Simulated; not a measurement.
## TiSi: one change and its effect

System: TiSi (Pmm2, 8 atoms in the cell).
Method of the first run: DFT LDA, scalar-relativistic, plane waves, PAW, no spin polarisation.

The structure derives from an entry of the Crystallography Open Database. Text and figures count atoms from 1; the logs count them from 0 in places.

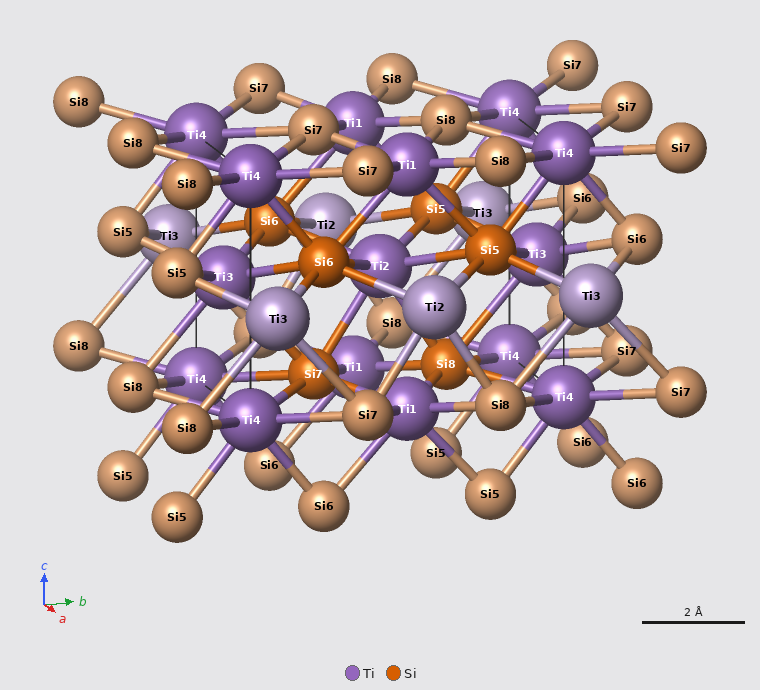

The input geometry (ball-and-stick view of the cell of the calculation, seen slightly off an axis; neighbours outside the cell are drawn fainter; atoms are numbered from 1 in the order of the input).

Input, the first run:
```yaml
crystal:
  lattice:
    - [3.618, 0.0, 0.0]
    - [0.0, 6.492, 0.0]
    - [0.0, 0.0, 4.973]
  atoms:
    - { symbol: Ti, position: [0.0, 0.5, 0.0] }
    - { symbol: Ti, position: [0.5, 0.5, 0.5] }
    - { symbol: Ti, position: [0.5, 0.0, 0.5] }
    - { symbol: Ti, position: [0.0, 0.0, 0.0] }
    - { symbol: Si, position: [0.0, 0.766, 0.625] }
    - { symbol: Si, position: [0.0, 0.234, 0.625] }
    - { symbol: Si, position: [0.5, 0.288, 0.078] }
    - { symbol: Si, position: [0.5, 0.712, 0.078] }
basis:
  ecutwfc: 420
kpoints:
  mp_grid: { grid: [10, 6, 8] }
hamiltonian:
  xc: lda
scf:
  occupations: { method: gaussian, width: 0.1 }
output:
  forces: true
  stress: true
  eigenvalues: true
relax:
  adjacent_minimum: "off"
  f_tol: 0.01
  max_steps: 60
  cell: { stress_tol: 0.05 }
```

Command:
```bash
dft run input.yaml --threads 2 --pin off --max-ram 5120MiB --backend cpu --events-out ev --progress --plain --runs-dir out
```

Hardware: 2 threads of Intel Xeon @ 2.70GHz, 189 GiB of memory available, shared host.

Output, shortened to warnings, some set-up lines, iterations and results (the first run):
```
Basis set: ecut = 420 eV, 2281 PW (Γ)
Symmetry: 4 space group operations
k-points: 120 of 480 (time reversal used)
Initial density: superposition of atomic densities (neutral atoms: chi_scale 0, normalization atom), corrected by the library's trained network
[...]
SCF iter   1: F=—  HF=-12237.629836 eV  |F-HF|=—  |Δ(HF+E_count)|=         —  Δρ=7.47e-3  dr2=6.38e-2  ethr=1.77e-3  ⟨swp⟩=5.6  Hψ=20000  notcnv=0
SCF iter   2: F=—  HF=-12237.621433 eV  |F-HF|=—  |Δ(HF+E_count)|=   8.40e-3  Δρ=4.15e-3  dr2=1.96e-2  ethr=9.97e-5  ⟨swp⟩=1.0  Hψ=5765  notcnv=0
SCF iter   3: F=—  HF=-12237.617475 eV  |F-HF|=—  |Δ(HF+E_count)|=   3.96e-3  Δρ=6.59e-4  dr2=5.48e-4  ethr=3.06e-5  ⟨swp⟩=2.1  Hψ=5842  notcnv=0
SCF iter   4: F=—  HF=-12237.617317 eV  |F-HF|=—  |Δ(HF+E_count)|=   1.57e-4  Δρ=1.54e-4  dr2=2.97e-5  ethr=8.56e-7  ⟨swp⟩=2.0  Hψ=6419  notcnv=0
SCF iter   5: F=—  HF=-12237.617305 eV  |F-HF|=—  |Δ(HF+E_count)|=   1.20e-5  Δρ=5.87e-5  dr2=4.01e-6  ethr=4.63e-8  ⟨swp⟩=2.0  Hψ=6605  notcnv=0  defer=1
[... 100 lines ...]
SCF iter   6: F=-12240.866217 eV  HF=-12240.866217 eV  |F-HF|=1.82e-12  |Δ(HF+E_count)|=  1.82e-12  Δρ=3.79e-9  dr2=1.32e-14  ethr=1.00e-12  ⟨swp⟩=1.0  Hψ=4800  notcnv=0
SCF iter   7: F=-12240.866217 eV  HF=-12240.866217 eV  |F-HF|=0.00e0  |Δ(HF+E_count)|=  3.64e-12  Δρ=8.14e-10  dr2=5.46e-16  ethr=1.00e-12  ⟨swp⟩=1.0  Hψ=4800  notcnv=0
SCF iter   8: F=-12240.866217 eV  HF=-12240.866217 eV  |F-HF|=0.00e0  |Δ(HF+E_count)|=    0.00e0  Δρ=1.81e-10  dr2=4.85e-17  ethr=1.00e-12  ⟨swp⟩=1.3  Hψ=10372  notcnv=0
SCF 13 converged in 8 iterations: F = -12240.866217 eV  dr2 = 4.85e-17
relax step  13: F+E_penalty+E_count = -12240.86621679 eV  Δ(F+E_penalty+E_count) = -9.116e-5 eV  max|allowed force component| = 6.092e-4 eV/Å  Δτ_max = 0.0000 Å  P = +0.006 …
basis re-selected at this cell: Δ(F+E_penalty+E_count) = -9.116e-5 eV, ΔP = +0.002 GPa vs the last step (what re-selecting the basis moved, of the pressure what is left beyond the Pulay correction that the steps carried, after the strain that the cell walked since its last selection, with what the …
SCF converged after 8 iterations
Free energy (F): -12240.866217 eV
Harris-Foulkes:  -12240.866217 eV  (|F-HF|=0.00e0)
Internal energy: -12240.846251 eV  (E = F + TS)
E sigma→0 (E₀):  -12240.856234 eV
Entropy (-TS):   -0.019966 eV (-2.496 meV/atom)
Fermi energy:    14.142015 eV
--- Per-component energies (eV) ---
  E_band       = -456.256469
  E_kinetic    = 1279.278034
  E_local      = -3740.211732  (includes V_loc(G=0)·N_el)
  E_nonlocal   = 156.819712
  E_hartree    = 1621.612416
  E_xc         = -618.647417
  E_vxc        = -691.855300  (∫ρ·V_xc dr)
  E_paw        = -5943.792038  (= ΣΔE_a)
  E_vpaw       = -703.512438  (= ΣTr[D̂ρ^β])
  E_aug_tail   = 0.000423  (compensation charges beyond the density's cutoff)
  E_ewald      = -4997.546773
  E_core_change = 1.641124  (= ΣΔE_core)
  E_smearing   = -0.019966  (= −TS)
  E_closure    = 0.000000  (closes the sum)
  Σ components = -12240.866217   (vs F -12240.866217, Δ=0.00e0)
--- Forces (eV/Å), atoms counted from 1 ---
  atom   1  Ti     0.00000000    -0.00000000     0.00048603
  atom   2  Ti     0.00000000    -0.00000000     0.00013146
  atom   3  Ti    -0.00000000     0.00000000    -0.00004317
  atom   4  Ti     0.00000000    -0.00000000     0.00049586
  atom   5  Si     0.00000000    -0.00002747     0.00007256
  atom   6  Si     0.00000000     0.00002747     0.00007256
  atom   7  Si    -0.00000000     0.00020720    -0.00060978
  atom   8  Si    -0.00000000    -0.00020720    -0.00060978
  max |Σ_I F_I| component: 4.27e-6 eV/Å
--- Stress (GPa, compression-positive) ---
        0.004854       0.000000      -0.000000
        0.000000       0.012125      -0.000000
       -0.000000      -0.000000       0.001168
  P = ⅓ Tr σ = 0.0060 GPa (0.060 kbar)
--- Relaxed structure (11 steps of the walk, 11 accepted, 2 SCFs on fresh bases) ---
  F+E_penalty+E_count = -12240.86621679 eV   max|allowed force component| = 6.092e-4 eV/Å   (the final SCF, on the basis selected at the relaxed cell)
  cell:  # Å, volume = 109.9496 Å³
[...]
```

The second run used a changed input.

The two runs side by side:

```tsv
quantity	the first run	the second run
outcome	converged	converged
free energy per atom (eV)	−1530.1083	−1548.3186
energy per atom, smearing taken to zero (eV)	−1530.1070	−1548.3174
gap on the mesh (eV)	0.00	0.00
pressure (GPa)	0.01	0.00
volume per atom (Å³)	13.74	14.11
largest force (eV/Å)	0.001	0.000
SCF iterations	84	77
irreducible k-points	120	120
wall time (shared host)	7.6 min	6.8 min
```

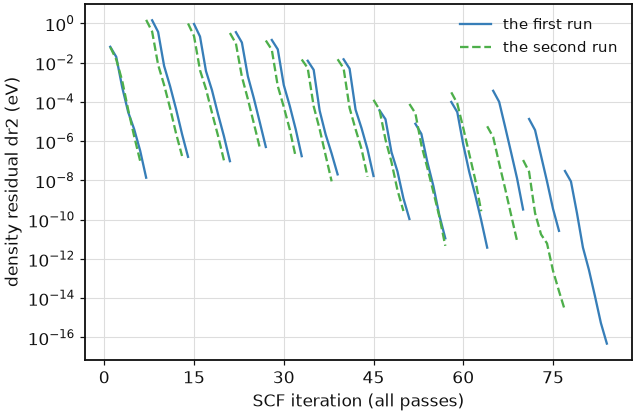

Convergence of the two runs: density residual dr2 against the SCF iteration. A break in a curve parts two SCF passes. The first run takes 84 iterations in all, and the second run takes 77.

Which change of the input explains these differences?

The change (lines with − go, lines with + come):
```diff
-  xc: lda
+  xc: pbesol
```

The total energies belong to different methods, so their difference says nothing on which is more stable or more accurate. The volume per atom goes from 13.74 to 14.11 Å³. The functional changes from LDA to PBEsol. The SCF takes 77 iterations over all geometry steps against 84.

Output, shortened to warnings, some set-up lines, iterations and results (the second run):
```
Basis set: ecut = 420 eV, 2281 PW (Γ), exchange–correlation on 50×90×72 points (8 copies of the dense FFT grid, shifted against one another)
Symmetry: 4 space group operations
k-points: 120 of 480 (time reversal used)
Initial density: superposition of atomic densities (neutral atoms: chi_scale 0, normalization atom), corrected by the library's trained network
[...]
SCF iter   1: F=—  HF=-12383.181891 eV  |F-HF|=—  |Δ(HF+E_count)|=         —  Δρ=7.20e-3  dr2=6.15e-2  ethr=1.77e-3  ⟨swp⟩=5.5  Hψ=20027  notcnv=0
SCF iter   2: F=—  HF=-12383.172878 eV  |F-HF|=—  |Δ(HF+E_count)|=   9.01e-3  Δρ=3.43e-3  dr2=1.45e-2  ethr=9.61e-5  ⟨swp⟩=2.2  Hψ=7349  notcnv=0  defer=177
SCF iter   3: F=—  HF=-12383.170723 eV  |F-HF|=—  |Δ(HF+E_count)|=   2.16e-3  Δρ=9.34e-4  dr2=1.17e-3  ethr=2.26e-5  ⟨swp⟩=2.3  Hψ=6197  notcnv=0  defer=177
SCF iter   4: F=—  HF=-12383.170461 eV  |F-HF|=—  |Δ(HF+E_count)|=   2.62e-4  Δρ=1.59e-4  dr2=3.94e-5  ethr=1.83e-6  ⟨swp⟩=2.0  Hψ=6342  notcnv=0  defer=177
SCF iter   5: F=—  HF=-12383.170384 eV  |F-HF|=—  |Δ(HF+E_count)|=   7.70e-5  Δρ=4.11e-5  dr2=1.74e-6  ethr=6.15e-8  ⟨swp⟩=2.0  Hψ=6516  notcnv=0  defer=177
[... 91 lines ...]
SCF iter   6: F=-12386.548822 eV  HF=-12386.548822 eV  |F-HF|=0.00e0  |Δ(HF+E_count)|=  3.64e-12  Δρ=2.03e-8  dr2=2.51e-13  ethr=1.00e-12  ⟨swp⟩=1.0  Hψ=4800  notcnv=0
SCF iter   7: F=-12386.548822 eV  HF=-12386.548822 eV  |F-HF|=0.00e0  |Δ(HF+E_count)|=    0.00e0  Δρ=5.33e-9  dr2=2.28e-14  ethr=1.00e-12  ⟨swp⟩=1.0  Hψ=4800  notcnv=0
SCF iter   8: F=-12386.548822 eV  HF=-12386.548822 eV  |F-HF|=5.46e-12  |Δ(HF+E_count)|=  3.64e-12  Δρ=2.02e-9  dr2=2.32e-15  ethr=1.00e-12  ⟨swp⟩=1.5  Hψ=10342  notcnv=0
SCF 12 converged in 8 iterations: F = -12386.548822 eV  dr2 = 2.32e-15
relax step  12: F+E_penalty+E_count = -12386.54882237 eV  Δ(F+E_penalty+E_count) = -4.080e-5 eV  max|allowed force component| = 5.102e-5 eV/Å  Δτ_max = 0.0000 Å  P = +0.001 …
basis re-selected at this cell: Δ(F+E_penalty+E_count) = -4.080e-5 eV, ΔP = +0.000 GPa vs the last step (what re-selecting the basis moved, of the pressure what is left beyond the Pulay correction that the steps carried, after the strain that the cell walked since its last selection, with what the …
SCF converged after 8 iterations
Free energy (F): -12386.548822 eV
Harris-Foulkes:  -12386.548822 eV  (|F-HF|=5.46e-12)
Internal energy: -12386.528967 eV  (E = F + TS)
E sigma→0 (E₀):  -12386.538894 eV
Entropy (-TS):   -0.019856 eV (-2.482 meV/atom)
Fermi energy:    13.905969 eV
--- Per-component energies (eV) ---
  E_band       = -477.974745
  E_kinetic    = 1273.069120
  E_local      = -3774.194134  (includes V_loc(G=0)·N_el)
  E_nonlocal   = 141.203404
  E_hartree    = 1632.990798
  E_xc         = -616.651199
  E_vxc        = -688.110295  (∫ρ·V_xc dr)
  E_paw        = -6088.034951  (= ΣΔE_a)
  E_vpaw       = -695.924934  (= ΣTr[D̂ρ^β])
  E_aug_tail   = 0.000499  (compensation charges beyond the density's cutoff)
  E_ewald      = -4955.596284
  E_core_change = 0.683780  (= ΣΔE_core)
  E_smearing   = -0.019856  (= −TS)
  E_closure    = 0.000000  (closes the sum)
  Σ components = -12386.548822   (vs F -12386.548822, Δ=0.00e0)
--- Forces (eV/Å), atoms counted from 1 ---
  atom   1  Ti    -0.00000000     0.00000000    -0.00001309
  atom   2  Ti     0.00000000    -0.00000000     0.00002043
  atom   3  Ti    -0.00000000     0.00000000    -0.00004981
  atom   4  Ti     0.00000000    -0.00000000     0.00005102
  atom   5  Si    -0.00000000     0.00002305    -0.00002651
  atom   6  Si    -0.00000000    -0.00002305    -0.00002651
  atom   7  Si    -0.00000000     0.00002852     0.00002222
  atom   8  Si     0.00000000    -0.00002852     0.00002222
  max |Σ_I F_I| component: 3.32e-8 eV/Å
--- Stress (GPa, compression-positive) ---
       -0.001162       0.000000      -0.000000
        0.000000       0.002696      -0.000000
       -0.000000      -0.000000       0.000245
  P = ⅓ Tr σ = 0.0006 GPa (0.006 kbar)
--- Relaxed structure (10 steps of the walk, 10 accepted, 2 SCFs on fresh bases) ---
  F+E_penalty+E_count = -12386.54882237 eV   max|allowed force component| = 5.102e-5 eV/Å   (the final SCF, on the basis selected at the relaxed cell)
  cell:  # Å, volume = 112.8729 Å³
[...]
```
